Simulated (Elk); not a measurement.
# SmAs: single-point calculation

SmAs (2 atoms in the cell), computed with DFT, PBE, all-electron APW+lo, Dirac cores, scalar-relativistic bands (Elk unknown (patched build)).

The structure derives from an entry of the Crystallography Open Database. The run did not end well. It belongs to a series of runs on one base structure; here: adaptive linear mixing.

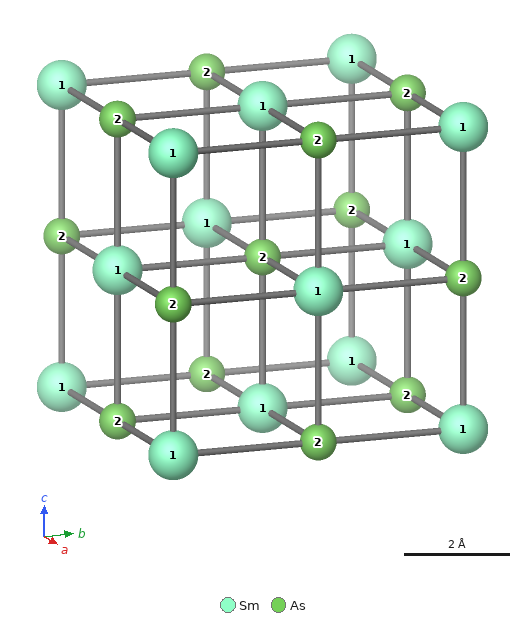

Figure 1. The structure (ball-and-stick view of the cell 4 times as large as that of the calculation, set on its symmetry axes, seen slightly off an axis; atoms are numbered from 1 in the order of the input). Near neighbours in the crystal (not all of them lie inside the picture): Sm has 6 As at 2.96 Å; As has 6 Sm at 2.96 Å.

What the run reported

- outcome: stopped at the time limit
- space group (tolerance 0.01 Å): Fm-3m (225)
- hardware: 1 CPU thread, shared host
- wall time: 60 s
- peak memory: 0.21 GiB

Diagnosis

The run was cut off by its time limit, so the output is incomplete.

Input (elk.in)
```
tasks
  0
  110
  115
  15

xctype
  20

rgkmax
  8.0

gmaxvr
  16.0

lmaxapw
  10

lmaxo
  8

lmaxi
  3

nrmtscf
  2.0

nempty
  8

epspot
  1e-06

epsengy
  1e-05

maxscl
  120

hmaxvr
  6.0

swidth
  0.002

mixtype
  1

reducebf
  0.5

spinpol
  .true.

tforce
  .true.

spincore
  .true.

sppath
  './'

avec
  0.00000000000 5.59453419195 5.59453419195
  5.59453419195 0.00000000000 5.59453419195
  5.59453419195 5.59453419195 0.00000000000

atoms
  2
  'Sm.in'
  1
  0.000000000000 0.000000000000 0.000000000000   0.000 0.000 1.000
  'As.in'
  1
  0.500000000000 0.500000000000 0.500000000000   0.000 0.000 0.000

ngridk
  10 10 10
```

INFO.OUT (set-up, first and last loops)
```
┌─────────────────────────┐
│ Elk code version 11.2.3 │
└─────────────────────────┘

All units are atomic (Hartree, Bohr, etc.)

┌─────────────────────────────────────────────────┐
│ Ground-state run starting from atomic densities │
└─────────────────────────────────────────────────┘

Lattice vectors :
   0.000000000       5.594534192       5.594534192
   5.594534192       0.000000000       5.594534192
   5.594534192       5.594534192       0.000000000

Reciprocal lattice vectors :
 -0.5615467787      0.5615467787      0.5615467787
  0.5615467787     -0.5615467787      0.5615467787
  0.5615467787      0.5615467787     -0.5615467787

Unit cell volume      :    350.2045570
Brillouin zone volume :   0.7083009300

Muffin-tin inner radius fraction :   0.1000000000E-01

Nuclei treated as point charges

Species : 1 (Sm)
 parameters loaded from : Sm.in
 name : samarium
 nuclear charge    :   -62.00000000
 electronic charge :    62.00000000
 atomic mass :    274089.5128
 muffin-tin radius :    2.800000000
 number of radial points in muffin-tin :   1397
 inner part over the whole radius :   0.9904496065E-02
 number on inner part of muffin-tin    :   1016
 approximate nuclear radius :   0.9496109131E-04
 number of mesh points to nuclear radius :    547
 atomic positions (lattice), magnetic fields (Cartesian) :
  1 :   0.00000000  0.00000000  0.00000000    0.00000000  0.00000000  1.00000000

Species : 2 (As)
 parameters loaded from : As.in
 name : arsenic
 nuclear charge    :   -33.00000000
 electronic charge :    33.00000000
 atomic mass :    136573.7220
 muffin-tin radius :    2.400000000
 number of radial points in muffin-tin :    997
 inner part over the whole radius :   0.9838309340E-02
 number on inner part of muffin-tin    :    717
 approximate nuclear radius :   0.7712558785E-04
 number of mesh points to nuclear radius :    370
 atomic positions (lattice), magnetic fields (Cartesian) :
  1 :   0.50000000  0.50000000  0.50000000    0.00000000  0.00000000  0.00000000

Total number of atoms per unit cell :    2
Total muffin-tin volume :    149.8581584
 ratio of muffin-tin to unit cell volume :   0.4279160718

Spin treatment :
 spin-polarised
 spin-polarised core states
 global magnetic field (Cartesian) :    0.000000000       0.000000000       0.000000000
 collinear magnetisation in z-direction

Number of Bravais lattice symmetries :   48
Number of crystal symmetries         :   48
Crystal has inversion symmetry
Real symmetric eigensolver will be used

k-point grid :     10    10    10
k-point offset :    0.000000000       0.000000000       0.000000000
k-point set is reduced with full crystal symmetry group
Total number of k-points :       47

Muffin-tin radius times maximum |G+k| :    8.000000000
 using average radius
Maximum |G+k| for APW functions       :    3.076923077
Maximum (1/2)|G+k|²                   :    4.733727811
Maximum |G| for potential and density :    16.00000000
Constant for pseudocharge density :   11
 order of it for each species :   18  18
 order of it for pair densities of each species (exact exchange by exxq0 0: 20) :   15  11
Radial integration step length :    1

G-vector grid sizes :     42    42    42
Number of G-vectors :    24213

Maximum angular momentum used for
 APW functions            :   10
 outer part of muffin-tin :    8
 inner part of muffin-tin :    3

Total nuclear charge    :   -95.00000000
Total core charge       :    64.00000000
Total valence charge    :    31.00000000
Total excess charge     :    0.000000000
Total electronic charge :    95.00000000

Effective Wigner radius, rₛ :   0.9583037615

Number of empty states         :     16
Total number of valence states :     64
Total number of core states    :     64

Third-order local-orbitals added for an l without core states : T
Total number of local-orbitals :     54

Exchange-correlation functional :     20     0     0
 Perdew-Burke-Ernzerhof, Phys. Rev. Lett. 77, 3865 (1996)
 gradient requirement :    1
 generalised gradient approximation (GGA)

Smearing type :    3
 Fermi-Dirac
Smearing width :   0.2000000000E-02
Effective electronic temperature (K) :    631.5500496

Mixing type :    1
 Adaptive linear mixing

Kohn-Sham potential initialised from atomic data

┌──────────────────────────────┐
│ Self-consistent loop started │
└──────────────────────────────┘

┌─────────────────┐
│ Loop number : 1 │
└─────────────────┘

Energies :
 Fermi                       :     0.21466219675644
 sum of occupied eigenvalues :     -7736.7498527061
 electron kinetic            :      13599.252660233
 core electron kinetic       :      13294.631645183
 Coulomb                     :     -25968.334015610
 Coulomb potential           :     -20996.761746153
 nuclear-nuclear             :     -1209.9448607992
 electron-nuclear            :     -28542.651989913
 Hartree                     :      3784.2628351016
 Madelung                    :     -15469.953142534
 xc potential                :     -338.96626245081
 xc effective B-field        :    -0.17178036106264
 external B-field            :      0.0000000000000
 exchange                    :     -312.79511994535
 correlation                 :     -5.1050479556457
 electron entropic           :    -0.53875074739039E-02
 total energy                :     -12686.986910786
 (external B-field energy excluded from total)

Density of states at Fermi energy :    436.5603783
 (states/Hartree/unit cell)

Estimated indirect band gap :   0.3549220599E-04
 from k-point 47 to k-point 3
Estimated direct band gap   :   0.4145543099E-03
 at k-point 8

Charges :
 core                        :    64.00000000
 valence                     :    31.00000000
 interstitial                :    4.272247596
 muffin-tins (core leakage)
  species : 1 (Sm)
   atom 1                    :    58.55825024     (  0.3022359228E-04)
  species : 2 (As)
   atom 1                    :    32.16950217     (  0.1444379652E-03)
 total in muffin-tins        :    90.72775240
 total calculated charge     :    94.99969372
 total charge                :    95.00000000
 error                       :   0.3062815758E-03

Moments :
 interstitial                :  -0.2991087289
 muffin-tins
  species : 1 (Sm)
   atom 1                    :   -3.773448332
  species : 2 (As)
   atom 1                    :   0.2571155357E-01
 total in muffin-tins        :   -3.747736779
 total moment                :   -4.046845507

┌─────────────────┐
│ Loop number : 2 │
└─────────────────┘
```

File EVALCORE.OUT
```
Species :    1 (Sm), atom :    1
 n =  1, l =  0, k =  1 :   -1713.614160
 n =  2, l =  0, k =  1 :   -279.7426265
 n =  2, l =  1, k =  1 :   -265.1290931
 n =  2, l =  1, k =  2 :   -242.9731147
 n =  3, l =  0, k =  1 :   -61.14911330
 n =  3, l =  1, k =  1 :   -54.86550495
 n =  3, l =  1, k =  2 :   -50.37807996
 n =  3, l =  2, k =  2 :   -39.49032584
 n =  3, l =  2, k =  3 :   -38.51575259
 n =  4, l =  0, k =  1 :   -11.96910404
 n =  4, l =  1, k =  1 :   -9.558075042
 n =  4, l =  1, k =  2 :   -8.569188488
 n =  4, l =  2, k =  2 :   -4.601822340
 n =  4, l =  2, k =  3 :   -4.424498956

Species :    2 (As), atom :    1
 n =  1, l =  0, k =  1 :   -430.2178468
 n =  2, l =  0, k =  1 :   -54.25126019
 n =  2, l =  1, k =  1 :   -48.43118723
 n =  2, l =  1, k =  2 :   -47.08719487
 n =  3, l =  0, k =  1 :   -6.629150403
 n =  3, l =  1, k =  1 :   -4.673901677
 n =  3, l =  1, k =  2 :   -4.489414307
```

File LINENGY.OUT
```
Species : 1 (Sm), atom : 1
 APW functions :
  l = 0, energy derivative = 0 :   0.1500000000
  l = 1, energy derivative = 0 :   0.1500000000
  l = 2, energy derivative = 0 :   0.1500000000
  l = 3, energy derivative = 0 :   0.1500000000
  l = 4, energy derivative = 0 :   0.1500000000
  l = 5, energy derivative = 0 :   0.1500000000
  l = 6, energy derivative = 0 :   0.1500000000
  l = 7, energy derivative = 0 :   0.1500000000
  l = 8, energy derivative = 0 :   0.1500000000
  l = 9, energy derivative = 0 :   0.1500000000
  l = 10, energy derivative = 0 :   0.1500000000
 local-orbital functions :
  l.o. = 1, l = 0, energy derivative = 0 :   0.1500000000
  l.o. = 1, l = 0, energy derivative = 1 :   0.1500000000
  l.o. = 2, l = 1, energy derivative = 0 :   0.1500000000
  l.o. = 2, l = 1, energy derivative = 1 :   0.1500000000
  l.o. = 3, l = 2, energy derivative = 0 :   0.1500000000
  l.o. = 3, l = 2, energy derivative = 1 :   0.1500000000
  l.o. = 4, l = 3, energy derivative = 0 :   0.1500000000
  l.o. = 4, l = 3, energy derivative = 1 :   0.1500000000
  l.o. = 5, l = 3, energy derivative = 0 :   0.1500000000
  l.o. = 5, l = 3, energy derivative = 0 :   0.1714565429
  l.o. = 6, l = 0, energy derivative = 0 :   0.1500000000
  l.o. = 6, l = 0, energy derivative = 0 :   -1.280533830
  l.o. = 7, l = 1, energy derivative = 0 :   0.1500000000
  l.o. = 7, l = 1, energy derivative = 0 :  -0.5192975794
  l.o. = 8, l = 3, energy derivative = 0 :   0.1500000000
  l.o. = 8, l = 3, energy derivative = 1 :   0.1500000000
  l.o. = 8, l = 3, energy derivative = 2 :   0.1500000000

Species : 2 (As), atom : 1
 APW functions :
  l = 0, energy derivative = 0 :   0.1500000000
  l = 1, energy derivative = 0 :   0.1500000000
  l = 2, energy derivative = 0 :   0.1500000000
  l = 3, energy derivative = 0 :   0.1500000000
  l = 4, energy derivative = 0 :   0.1500000000
  l = 5, energy derivative = 0 :   0.1500000000
  l = 6, energy derivative = 0 :   0.1500000000
  l = 7, energy derivative = 0 :   0.1500000000
  l = 8, energy derivative = 0 :   0.1500000000
  l = 9, energy derivative = 0 :   0.1500000000
  l = 10, energy derivative = 0 :   0.1500000000
 local-orbital functions :
  l.o. = 1, l = 0, energy derivative = 0 :   0.1500000000
  l.o. = 1, l = 0, energy derivative = 1 :   0.1500000000
  l.o. = 2, l = 1, energy derivative = 0 :   0.1500000000
  l.o. = 2, l = 1, energy derivative = 1 :   0.1500000000
  l.o. = 3, l = 2, energy derivative = 0 :   0.1500000000
  l.o. = 3, l = 2, energy derivative = 1 :   0.1500000000
  l.o. = 4, l = 2, energy derivative = 0 :   0.1500000000
  l.o. = 4, l = 2, energy derivative = 0 :   -1.132457840
  l.o. = 5, l = 0, energy derivative = 0 :   0.1500000000
  l.o. = 5, l = 0, energy derivative = 0 :  -0.2594362698E-01
  l.o. = 6, l = 2, energy derivative = 0 :   0.1500000000
  l.o. = 6, l = 2, energy derivative = 1 :   0.1500000000
  l.o. = 6, l = 2, energy derivative = 2 :   0.1500000000
```
